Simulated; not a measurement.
# Single-point calculation, with input and output: ZrO₂ (part 2 of 2)

The same run, continued: ZrO₂ (slab, 24 atoms in the cell); DFT PBE+D3(BJ), scalar-relativistic, plane waves, PAW, no spin polarisation; cutoff 420 eV, 2×3×1 k-mesh, Gaussian smearing of 0.05 eV. The structure derives from an entry of the Crystallography Open Database. It belongs to a series of runs on one base structure; here: the slab at its places in the relaxed adsorbed structure.

Geometry of the input (Å; fractional positions):
```
7.1949  0.0000  0.0000
0.0000  5.0876  0.0000
0.0000  0.0000  24.2119
Zr 0.2500  0.5000  0.3304
Zr 0.7500  0.5000  0.3304
O  0.5000  0.7500  0.3304
O  0.0000  0.7500  0.3304
O  0.5000  0.2500  0.3304
O  0.0000  0.2500  0.3304
Zr 0.5000  0.0000  0.4047
Zr 0.0000  0.0000  0.4047
O  0.7500  0.2500  0.4047
O  0.2500  0.2500  0.4047
O  0.7500  0.7500  0.4047
O  0.2500  0.7500  0.4047
Zr 0.7483  0.4842  0.4837
Zr 0.2525  0.5109  0.4830
O  -0.0070  0.7262  0.4786
O  0.5115  0.7245  0.4792
O  0.0115  0.2275  0.4781
O  0.4809  0.2293  0.4853
Zr -0.0054  -0.0132  0.5452
Zr 0.5287  -0.0240  0.5529
O  0.1829  0.3132  0.5636
O  0.7580  0.2356  0.5509
O  0.2565  0.8052  0.5475
O  0.7591  0.7447  0.5571
```

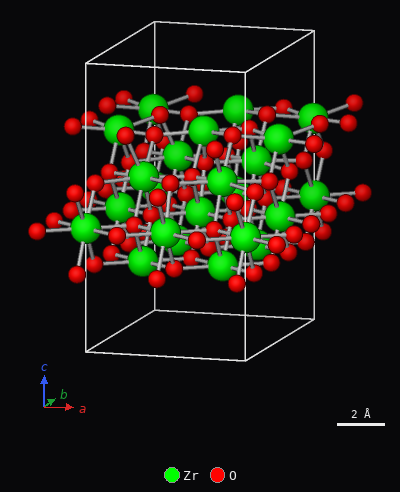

**Figure 1.** The structure (ball-and-stick view of the 1 × 2 repeat of the cell, with the vacuum cut short, seen slightly off an axis; bonded neighbours outside the cell are drawn too). An atom can appear more than once, as a periodic image.

## Output, continued
```
--- Per-component energies (eV) ---
  E_band       = -2746.869028
  E_kinetic    = 5469.138208
  E_local      = -193762.439624  (includes V_loc(G=0)·N_el)
  E_nonlocal   = 1373.899193
  E_hartree    = 94208.405539
  E_xc         = -2484.203301
  E_vxc        = -3046.820774  (∫ρ·V_xc dr)
  E_paw        = -26148.470101  (= ΣΔE_a)
  E_vpaw       = -1197.097314  (= ΣTr[D̂ρ^β])
  E_aug_tail   = 0.039485  (compensation charges beyond the density's cutoff)
  E_efield     = 0.000899  (sawtooth field / dipole correction)
  E_vefield    = -0.426653  (∫n·V_field dr)
  E_ewald      = 78761.436995
  E_disp       = -4.378714  (pairwise vdW)
  E_smearing   = -0.000000  (= −TS)
  E_closure    = -0.000000  (closes the sum)
  Σ components = -42586.571423   (vs F -42586.571423, Δ=0.00e0)
--- Forces (eV/Å), atoms counted from 1 ---
  atom   1  Zr    -0.13152637    -0.10708462     4.22964524
  atom   2  Zr     0.13820790     0.31628834     4.17955356
  atom   3  O     -0.05701602    -0.87988975    -0.89707892
  atom   4  O      0.05757336    -1.11656438    -1.18238047
  atom   5  O      0.09322258     0.81815287    -0.86759632
  atom   6  O     -0.09943294     0.87651647    -0.90190102
  atom   7  Zr    -0.19197298    -0.14726381    -2.36602426
  atom   8  Zr     0.11579722    -0.20876033    -2.45392485
  atom   9  O     -0.47529818     0.51141783     0.65769266
  atom  10  O      0.42449986     0.73728618    -0.45001230
  atom  11  O     -0.07944854    -0.34938502    -0.38114442
  atom  12  O      0.17026339    -0.18381190     0.25430081
  atom  13  Zr     0.63863902    -0.10522190    -0.70315417
  atom  14  Zr    -1.01115734    -1.44756009     1.85670186
  atom  15  O     -0.24201448    -0.00455513    -0.05440396
  atom  16  O      0.35883892     0.63683684     0.65680660
  atom  17  O     -0.73702401    -0.09342543    -0.73825297
  atom  18  O      0.63712641    -0.57671260     0.26135934
  atom  19  Zr     2.59252245     1.92567143    -0.03965526
  atom  20  Zr    -1.40209355     0.03222178    -2.70562026
  atom  21  O      0.18608099    -0.90747469    -0.52575056
  atom  22  O     -0.98499106    -0.18394635     0.85791619
  atom  23  O      1.19133840     0.44233863     0.56312453
  atom  24  O     -1.19214114     0.01491341     0.74981218
  max |Σ_I F_I| component: 1.32e-5 eV/Å
--- Band table (eV) ---
  k-point 0: bands = ["-48.6310", "-48.2623", "-48.2341", "-48.0952", "-47.8383", "-47.7090", "-47.5916", "-47.5329", "-26.9276", "-26.8333", "-26.7731", "-26.5306", "-26.4845", "-26.4337", "-26.3901", "-26.3466", "-26.2825", "-26.2092", "-26.1876", "-26.0385", "-25.9981", "-25.9718", "-25.9649", "-25.9133", "-25.8768", "-25.8059", "-25.7328", "-25.6725", "-25.6429", "-25.6260", "-25.6021", "-25.5511", "-17.7381", "-16.8965", "-16.8663", "-16.7150", "-16.5821", "-16.4580", "-16.3661", "-16.2159", "-16.1857", "-15.9145", "-15.8029", "-15.5799", "-15.3750", "-15.2682", "-14.8383", "-14.0158", "-5.3973", "-5.2486", "-5.0908", "-4.8505", "-4.8085", "-4.4757", "-4.3185", "-4.2700", "-3.8498", "-3.8166", "-3.7715", "-3.4773", "-3.4235", "-3.3739", "-3.2616", "-3.2030", "-2.9485", "-2.8691", "-2.6889", "-2.5526", "-2.5051", "-2.3718", "-2.1996", "-2.1773", "-2.1375", "-2.0092", "-1.8275", "-1.7256", "-1.5952", "-1.5354", "-1.4193", "-1.2362", "-1.0997", "-1.0730", "-1.0460", "-0.9649", "-0.8575", "-0.6211", "-0.5695", "-0.4831", "-0.3489", "-0.2354", "-0.0904", "0.0344", "0.4845", "0.7669", "1.1267", "1.1701", "2.8479", "2.9167", "3.4349", "3.6294", "3.6704", "3.8289", "3.9154", "4.0276", "4.1021", "4.2151", "4.2887", "4.3436", "4.4311", "4.5119", "4.5622", "4.6153", "4.7728", "4.8429", "4.9286", "4.9478", "4.9722", "5.0400", "5.1264", "5.1672"]
  k-point 1: bands = ["-48.6307", "-48.2620", "-48.2340", "-48.0950", "-47.8384", "-47.7085", "-47.5922", "-47.5335", "-26.9313", "-26.8300", "-26.7699", "-26.5317", "-26.4820", "-26.4285", "-26.3524", "-26.3447", "-26.3373", "-26.2733", "-26.1761", "-26.0621", "-25.9855", "-25.9686", "-25.9390", "-25.8965", "-25.8697", "-25.8133", "-25.7213", "-25.6807", "-25.6359", "-25.6275", "-25.6096", "-25.5440", "-17.4546", "-17.0024", "-16.9183", "-16.7650", "-16.6483", "-16.4704", "-16.3982", "-16.2941", "-16.1105", "-15.9140", "-15.6913", "-15.5811", "-15.5745", "-15.0657", "-15.0256", "-14.0386", "-4.8654", "-4.7166", "-4.6328", "-4.6042", "-4.3762", "-4.1197", "-4.0514", "-3.9675", "-3.9177", "-3.8303", "-3.7512", "-3.6551", "-3.5049", "-3.4349", "-3.2717", "-3.1498", "-3.0930", "-3.0180", "-2.8120", "-2.6268", "-2.5597", "-2.2956", "-2.2423", "-2.1597", "-1.9675", "-1.9014", "-1.8407", "-1.6459", "-1.5938", "-1.5664", "-1.5047", "-1.4248", "-1.3250", "-1.2794", "-1.1347", "-1.0622", "-0.9688", "-0.9403", "-0.6982", "-0.6065", "-0.4777", "-0.4238", "-0.3210", "-0.1518", "-0.0352", "0.2166", "0.4783", "0.7353", "3.0638", "3.1231", "3.5285", "3.7223", "3.8070", "3.9091", "3.9811", "4.0491", "4.1350", "4.2230", "4.2514", "4.3185", "4.4435", "4.4781", "4.5327", "4.6116", "4.6841", "4.7556", "4.8504", "5.0668", "5.1058", "5.1846", "5.3352", "5.5770"]
  k-point 2: bands = ["-48.6310", "-48.2602", "-48.2362", "-48.0950", "-47.8381", "-47.7093", "-47.5918", "-47.5329", "-26.9209", "-26.8259", "-26.7284", "-26.5180", "-26.4834", "-26.3553", "-26.3301", "-26.2894", "-26.2632", "-26.1971", "-26.1862", "-26.1637", "-26.0906", "-26.0078", "-25.9631", "-25.8810", "-25.8545", "-25.8268", "-25.7681", "-25.7363", "-25.6692", "-25.6364", "-25.5951", "-25.5586", "-17.3211", "-17.1730", "-16.7202", "-16.5988", "-16.5601", "-16.4718", "-16.3914", "-16.3068", "-16.0330", "-15.9865", "-15.8598", "-15.6149", "-15.5515", "-15.1513", "-15.0780", "-14.0238", "-4.9317", "-4.8357", "-4.6845", "-4.5619", "-4.5300", "-4.3991", "-4.3335", "-4.2036", "-4.1780", "-4.1490", "-3.9614", "-3.9452", "-3.8790", "-3.2790", "-3.1797", "-3.1298", "-3.0177", "-2.9587", "-2.8616", "-2.7925", "-2.6790", "-2.6382", "-2.4509", "-2.3774", "-2.0866", "-1.9849", "-1.8289", "-1.7784", "-1.6311", "-1.4931", "-1.2082", "-1.1786", "-1.1480", "-1.1013", "-0.9832", "-0.8888", "-0.8117", "-0.7389", "-0.5345", "-0.4151", "-0.3703", "-0.3390", "-0.1501", "0.0393", "0.5055", "1.0196", "1.0790", "1.1665", "2.9304", "3.2809", "3.3013", "3.7179", "3.7888", "3.9899", "4.0134", "4.1231", "4.1754", "4.2031", "4.3473", "4.4026", "4.4702", "4.6516", "4.6803", "4.7308", "4.7813", "4.8465", "4.8850", "4.9212", "4.9334", "5.1890", "5.4826", "5.5451"]
  k-point 3: bands = ["-48.6306", "-48.2600", "-48.2360", "-48.0948", "-47.8381", "-47.7087", "-47.5924", "-47.5336", "-26.9274", "-26.8235", "-26.7252", "-26.5197", "-26.4836", "-26.3562", "-26.3265", "-26.2987", "-26.2759", "-26.1991", "-26.1815", "-26.1602", "-26.0882", "-26.0372", "-25.9499", "-25.8903", "-25.8648", "-25.8382", "-25.7665", "-25.6967", "-25.6709", "-25.6305", "-25.6106", "-25.5430", "-17.1677", "-17.0118", "-16.8044", "-16.6753", "-16.6019", "-16.4507", "-16.4103", "-16.3282", "-16.1431", "-16.0385", "-15.8399", "-15.5136", "-15.4473", "-15.2844", "-15.2098", "-14.0485", "-4.6252", "-4.5947", "-4.5049", "-4.3909", "-4.2575", "-4.1584", "-4.0973", "-4.0604", "-3.9880", "-3.8166", "-3.6686", "-3.4931", "-3.4446", "-3.3623", "-3.2593", "-3.1820", "-3.0416", "-2.8820", "-2.8550", "-2.6848", "-2.5885", "-2.4925", "-2.3653", "-2.2781", "-2.1982", "-2.0528", "-1.9103", "-1.8297", "-1.7749", "-1.6781", "-1.5345", "-1.5189", "-1.3546", "-1.2610", "-1.2082", "-1.0268", "-0.9308", "-0.8114", "-0.7695", "-0.6381", "-0.6156", "-0.4502", "-0.4322", "-0.0430", "0.0660", "0.1038", "0.4881", "0.7341", "3.0396", "3.4737", "3.5100", "3.6247", "3.8256", "3.9413", "3.9729", "4.0394", "4.0767", "4.2127", "4.3131", "4.3957", "4.4617", "4.5450", "4.6619", "4.7214", "4.8323", "4.8538", "4.9378", "5.1337", "5.1644", "5.2050", "5.6675", "5.9276"]
```

## Results in brief

- outcome: converged
- electrons treated: 192
- free energy: −42586.5714 eV
- work function, top face: 3.19 eV
- work function, bottom face: 2.72 eV
- Fermi energy: 2.009 eV
- gap on the k-point mesh: 1.68 eV
- work function (upper face): 3.19 eV
- largest force (length of the vector): 4.233 eV/Å
- hardware: 4 threads of AMD EPYC (Zen 5), 32 GiB of memory available, shared host
- wall time: 4.9 s (CPU time 15 s)
- peak memory: 1.9 GiB
